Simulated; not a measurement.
# Ti: geometry relaxation (part 2 of 2)

The same run, continued: Ti (slab, 4 atoms in the cell); DFT r2SCAN, scalar-relativistic, plane waves, PAW, no spin polarisation; cutoff 500 eV, 12×12×1 k-mesh, Gaussian smearing of 0.1 eV. The structure derives from an entry of the Crystallography Open Database. The input holds or restrains some coordinates. It belongs to a series of runs on one base structure; here: clean slab, lower half held.

Geometry of the input (Å; fractional positions):
```
2.9358  0.0000  0.0000
-1.4679  2.5425  0.0000
0.0000  0.0000  23.9543
Ti 0.6667  0.3333  0.3548
Ti 0.3333  0.6667  0.4516
Ti 0.6667  0.3333  0.5484
Ti 0.3333  0.6667  0.6452
```

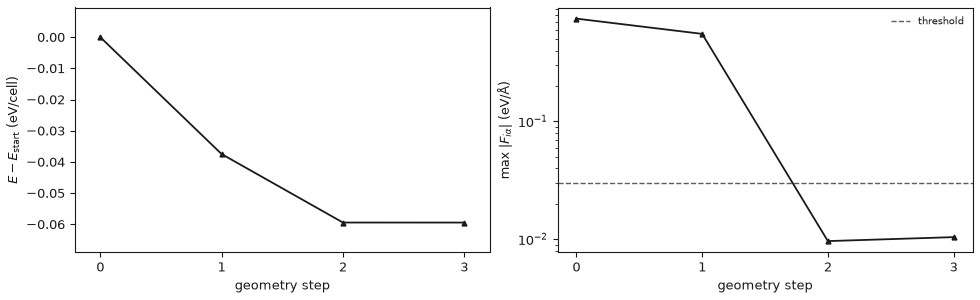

**Figure 1.** Progress of the restrained relaxation, step by step (the first geometry is step 0 here and step 1 in the log).

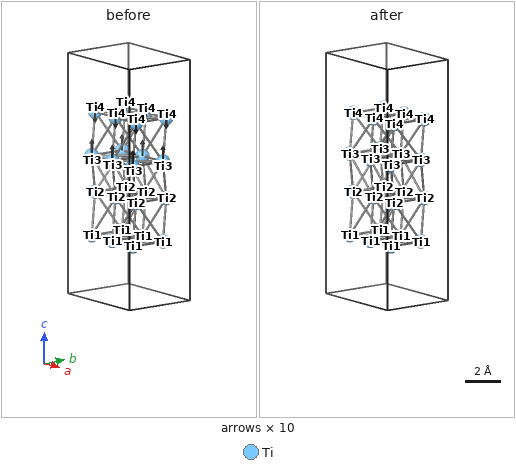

**Figure 2.** Before (left) and after (right) the restrained relaxation, at one scale (ball-and-stick view of the 3 × 2 repeat of the cell, with the vacuum cut short, seen slightly off an axis). The black arrows give the displacements, magnified 10 times. The atom that moves furthest is Ti3 (0.096 Å). The cell doesn't change. Among the contacts that change: Ti3–Ti4 2.872 → 2.741 Å, Ti2–Ti3 2.872 → 2.949 Å. Over 3 geometry steps the energy falls by 59.4 meV per cell of the calculation. The largest force component left free by the constraints goes from 0.75 to 0.01 eV/Å. (Atoms are counted from 1 in the order of the input.)

```
WARN: The output density's exchange-correlation potential varies sharply where the density is thin. Do not read a vacuum level from v_tot or v_xc, or from such a field of the output density. On a cell that repeats whose density bears no net charge and no dipole along the vacuum's axis use v_es (v_loc + v_h of the components); under efield.dipole_correction with no amplitude use v_es + v_field, which holds any external_charges[].barrier, or the levels of the report's work_function block, which leave it out; under a non-zero efield.amplitude the vacuum is tilted and has no level; on a cell that repeats and bears such a dipole with no correction it is tilted too, and efield.dipole_correction with no amplitude gives each side of its ramp a level where efield: is served; in a cell that repeats whose density bears a net charge (total_charge, or a fill off its count) it is curved and has none; of a slab under crystal.periodic whose density bears no net charge use v_es, which has a level on each side, short of where the two are joined; of another it falls or rises all the way out and has none; of a slab beside external_charges read slab_vacuum_level instead, which it has where they leave it neutral. The grid or the basis barely resolves most such structure, and the values can differ between equally converged runs; as a rule a tighter scf.convergence.dr2_threshold does not remove it. Where the density itself ripples (under the LDA too) a higher basis.ecutwfc lessens it. The files hold the spikes' plane waves up to the density's cutoff. Files: v_tot_of_output_density and the like, and their columns of v_z.tsv (output.write_potential); v_xc_of_output_density and the like, and their columns of v_comp_z.tsv (output.write_potential_components). Measured: with its Gaussian average of σ = 0.25 Å subtracted twice, the exchange-correlation potential is over 0.1 eV at 1120 of the grid points where the equally averaged density (valence and model cores) is under 1e-3 e/Å³, and 0.724 eV at the most among them, at an averaged density of 1.2e-8 e/Å³. The input density's (outcome.potential() and, of a run that writes arrays, v_tot and v_xc) is over 0.1 eV, so measured, at 172 points of its own thin density, 0.214 eV at the most. See output.write_potential in the manual, Limitations
SCF converged after 2 iterations
Free energy (F): -10015.387902 eV
Harris-Foulkes:  -10015.387902 eV  (|F-HF|=3.33e-8)
Internal energy: -10015.347449 eV  (E = F + TS)
E sigma→0 (E₀):  -10015.367675 eV
Entropy (-TS):   -0.040453 eV (-10.113 meV/atom)
Fermi energy:    2.540734 eV
Dipole field:    D = 0.004128 V/Å  (p = 0.004079 e·Å, saw-weighted, corrected)
Work function:   Φ+ = 4.5536 eV   Φ− = 4.6525 eV
Levels:          The Fermi level and band energies are counted from a zero that moves with the ramp; work functions are not
--- Per-component energies (eV) ---
  E_band       = -1202.996151
  E_kinetic    = 1086.610544
  E_local      = -46490.466288  (includes V_loc(G=0)·N_el)
  E_nonlocal   = 31.126025
  E_hartree    = 22690.788271
  E_xc         = -368.588179
  E_vxc        = -527.368475  (∫ρ·V_xc dr)
  E_paw        = -4227.322008  (= ΣΔE_a)
  E_vpaw       = -721.195907  (= ΣTr[D̂ρ^β])
  E_aug_tail   = 0.000363  (compensation charges beyond the density's cutoff)
  E_vtau       = 36.748848  (kinetic-family band-sum trace: ∫τ·v_τ [+ j·A + Jᵃ·Aᵃ] dr)
  E_efield     = 0.000008  (sawtooth field / dipole correction)
  E_vefield    = -0.001356  (∫n·V_field dr)
  E_ewald      = 17263.517644
  E_core_change = -1.013829  (= ΣΔE_core)
  E_smearing   = -0.040453  (= −TS)
  E_closure    = -0.000000  (closes the sum)
  Σ components = -10015.387902   (vs F -10015.387902, Δ=0.00e0)
--- Forces (eV/Å), atoms counted from 1 ---
  atom   1  Ti     0.00000000    -0.00000000     0.63631094
  atom   2  Ti    -0.00000000     0.00000000    -0.64053886
  atom   3  Ti     0.00000000    -0.00000000    -0.00605149
  atom   4  Ti    -0.00000000     0.00000000     0.01025795
  max |Σ_I F_I| component: 2.15e-5 eV/Å
--- Band table (eV; the first three rows and the last of 19) ---
  k-point 0: bands = ["-56.8519", "-56.7484", "-56.6257", "-56.5071", "-32.2530", "-32.1752", "-31.8151", "-31.7308", "-31.7308", "-31.6369", "-31.6369", "-31.5422", "-31.5311", "-31.5311", "-31.4303", "-31.4303", "-3.6637", "-2.6629", "-1.3774", "-0.4869", "2.2640", "2.5224", "2.8960", "3.0700", "3.2897", "3.2897", "3.3603", "3.3603", "3.4473"]
  k-point 1: bands = ["-56.8466", "-56.7423", "-56.6209", "-56.5033", "-32.2417", "-32.1688", "-31.8283", "-31.7563", "-31.7387", "-31.6753", "-31.6458", "-31.5694", "-31.5384", "-31.5289", "-31.4589", "-31.4362", "-3.4636", "-2.4700", "-1.1938", "-0.3142", "2.1898", "2.4733", "2.7346", "2.9682", "3.1701", "3.2498", "3.3980", "3.4026", "3.4767"]
  k-point 2: bands = ["-56.8319", "-56.7257", "-56.6074", "-56.4930", "-32.2111", "-32.1525", "-31.8896", "-31.8210", "-31.7604", "-31.7485", "-31.6700", "-31.6501", "-31.5585", "-31.5370", "-31.5241", "-31.4524", "-2.8917", "-1.9284", "-0.6908", "0.1471", "1.9202", "2.2314", "2.3726", "2.7353", "2.8360", "3.0561", "3.3271", "3.5895", "3.6305"]
  k-point 18: bands = ["-56.7614", "-56.6446", "-56.5419", "-56.4453", "-32.1077", "-32.1066", "-32.0771", "-32.0551", "-32.0509", "-32.0079", "-31.8551", "-31.8317", "-31.7763", "-31.7201", "-31.6266", "-31.5847", "0.8328", "1.0883", "1.1276", "1.1955", "1.2647", "1.6788", "1.7458", "2.4647", "2.4766", "2.6046", "2.6564", "2.8842", "2.9361"]
--- Relaxed structure (4 steps of the walk, 4 accepted, 0 SCFs on fresh bases) ---
  F+E_penalty+E_count = -10015.38790181 eV   max|allowed force component| = 1.040e-2 eV/Å
  atoms:
    - { symbol: Ti, position: [0.6666666666666665, 0.33333333333333337, 0.3548425033] }
    - { symbol: Ti, position: [0.33333333333333326, 0.6666666666666667, 0.4516141678] }
    - { symbol: Ti, position: [0.6666666666666665, 0.33333333333333337, 0.552376467199565] }
    - { symbol: Ti, position: [0.33333333333333326, 0.6666666666666667, 0.642323936754695] }
```

## Trajectory as extended XYZ (Å, eV, eV/Å), 4 frames, from step=1 to step=4
```
4
Lattice="2.9358 0.0000 0.0000 -1.4679 2.5425 0.0000 0.0000 0.0000 23.9543" Properties=species:S:1:pos:R:3:forces:R:3 step=1 energy=-10015.32847
Ti    1.4679    0.8475    8.5000    0.0000   0.0000   0.5338
Ti    0.0000    1.6950   10.8181    0.0000   0.0000  -0.7461
Ti    1.4679    0.8475   13.1362    0.0000   0.0000   0.7461
Ti    0.0000    1.6950   15.4543    0.0000   0.0000  -0.5338
4
Lattice="2.9358 0.0000 0.0000 -1.4679 2.5425 0.0000 0.0000 0.0000 23.9543" Properties=species:S:1:pos:R:3:forces:R:3 step=2 energy=-10015.36594
Ti    1.4679    0.8475    8.5000    0.0000   0.0000   0.6757
Ti    0.0000    1.6950   10.8181    0.0000   0.0000  -0.6274
Ti    1.4679    0.8475   13.2592    0.0000   0.0000  -0.5538
Ti    0.0000    1.6950   15.3267    0.0000   0.0000   0.5050
4
Lattice="2.9358 0.0000 0.0000 -1.4679 2.5425 0.0000 0.0000 0.0000 23.9543" Properties=species:S:1:pos:R:3:forces:R:3 step=3 energy=-10015.38789
Ti    1.4679    0.8475    8.5000    0.0000   0.0000   0.6359
Ti    0.0000    1.6950   10.8181    0.0000   0.0000  -0.6399
Ti    1.4679    0.8475   13.2318    0.0000   0.0000  -0.0056
Ti    0.0000    1.6950   15.3864    0.0000   0.0000   0.0096
4
Lattice="2.9358 0.0000 0.0000 -1.4679 2.5425 0.0000 0.0000 0.0000 23.9543" Properties=species:S:1:pos:R:3:forces:R:3 step=4 energy=-10015.38790
Ti    1.4679    0.8475    8.5000    0.0000   0.0000   0.6362
Ti    0.0000    1.6950   10.8181    0.0000   0.0000  -0.6404
Ti    1.4679    0.8475   13.2318    0.0000   0.0000  -0.0061
Ti    0.0000    1.6950   15.3864    0.0000   0.0000   0.0104
```

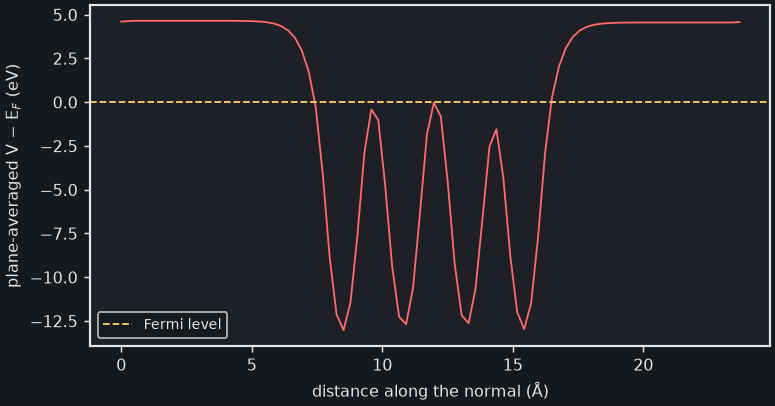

**Figure 3.** Plane average of the electrostatic potential energy of an electron across the cell, from the Fermi level. The vacuum level lies 4.55 eV above the Fermi level on the upper side and 4.65 eV on the lower.

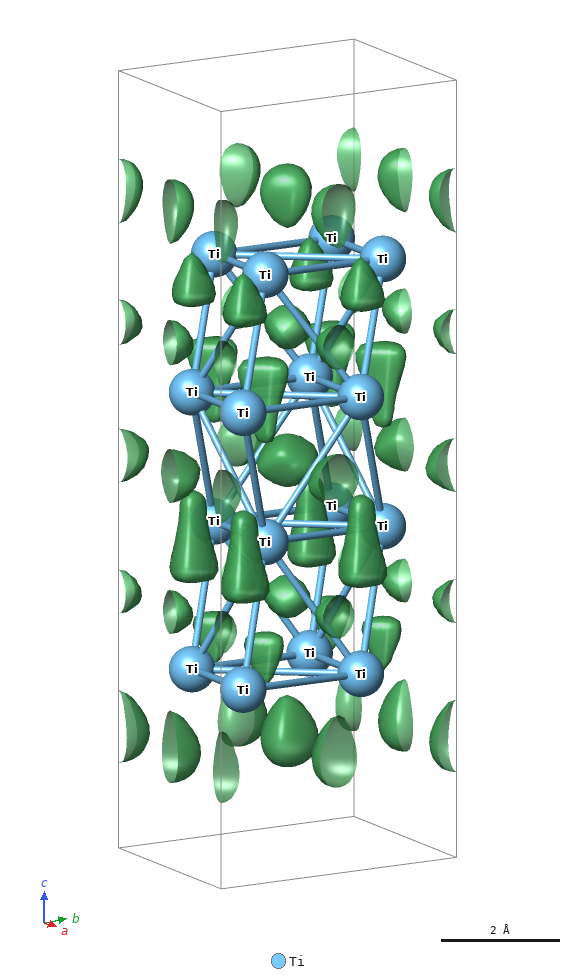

**Figure 4.** Isosurface of the ELF at 0.65 (green), seen slightly off an axis. Only the valence region is drawn (cores and ρ < 0.01 e/Å³ removed). Sticks mark near contacts. Values along some short contacts: Ti–Ti (2.74 Å): the ELF is about 0.20 at the midpoint (no localised pair between them). Ti–Ti (2.87 Å): the ELF is about 0.25 at the midpoint; no localised pair between them. In a PAW calculation such maps are meaningful between the atoms, not at the nuclei.

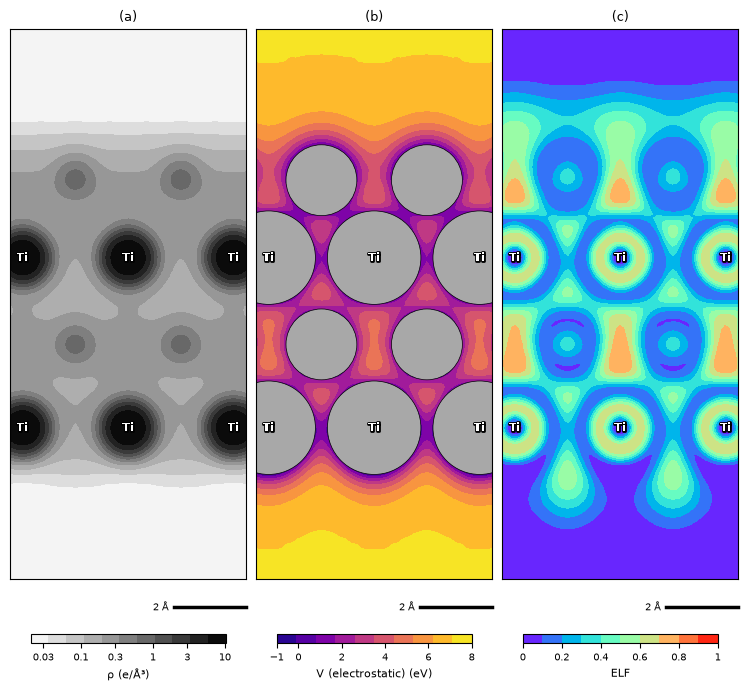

**Figure 5.** (a) valence pseudo-density; (b) electrostatic potential energy of an electron; (c) electron localisation function on the (11̄0) plane of the calculation cell, a cut from vacuum to vacuum. Grey discs, where drawn, cover atomic cores. Ti–Ti (2.94 Å): ρ is about 0.19 e/Å³ halfway; the ELF is about 0.25 at the midpoint (no localised pair between them). The density dies away to nearly zero in the vacuum. The strong features right at Ti lie inside the PAW spheres (semicore, d or f shells) and say nothing about bonding.

A run of the r2SCAN relaxation behind this (4 atoms in its input) took 2 min of wall time on one thread of AMD EPYC 7R43 (Zen 3), with a peak memory of 0.89 GiB. Command: `dft run input.yaml --threads 1 --pin off --max-ram 2560MiB --backend cpu --events-out ev --progress --plain --runs-dir out`. The host was shared, and the program was a development build.
